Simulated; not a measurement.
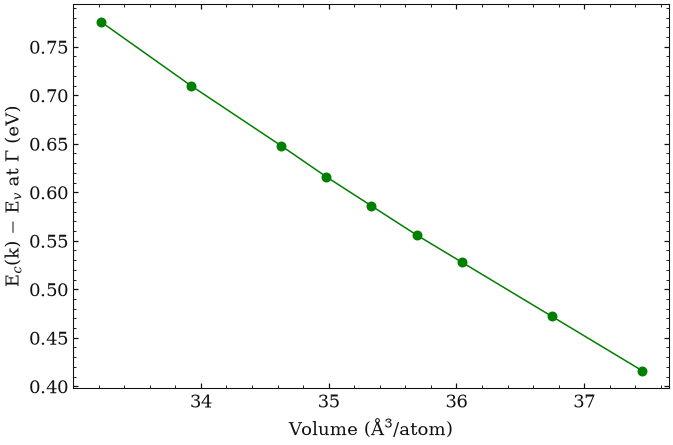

Lowest conduction level at Γ, counted from the valence-band top at Γ.

System: wurtzite CdTe, space group P6_3mc, 4 atoms in the cell. The cell is scaled at fixed shape and fractional positions. At 35.33 Å³/atom, a = 4.633 Å, c = 7.602 Å (hexagonal axes). Level of theory: PBEsol, all-electron LAPW, no spin polarisation, no spin-orbit coupling, 8×8×4 k mesh, Fermi-Dirac smearing of 0.01 eV.

### How does this level move from 33.21 Å³/atom to 37.45 Å³/atom?

Γ falls by 0.36 eV.

### What is the deformation potential dE/d ln V?

A straight line against ln V has a slope of −3.0 eV at Γ.

The values:
| volume | Γ (eV) | pressure (GPa) |
| --- | --- | --- |
| 33.21 Å³/atom | 0.78 | 1.3 |
| 33.92 Å³/atom | 0.71 | 0.3 |
| 34.63 Å³/atom | 0.65 | −0.5 |
| 34.98 Å³/atom | 0.62 | −0.9 |
| 35.33 Å³/atom | 0.59 | −1.3 |
| 35.69 Å³/atom | 0.56 | −1.6 |
| 36.04 Å³/atom | 0.53 | −1.9 |
| 36.75 Å³/atom | 0.47 | −2.5 |
| 37.45 Å³/atom | 0.42 | −3.0 |

Spin-orbit coupling is left out, which matters for Te. LDA, GGA and most meta-GGA functionals understate gaps. The usual form of CdTe is zincblende.

Time and hardware: 9 timed runs behind this (inputs of 4 atoms) took 33 s to 4.2 min of wall time each (median 2.4 min), on one thread of various AMD EPYC and Arm Neoverse processors. The hosts were shared with other jobs. The program was a development build.
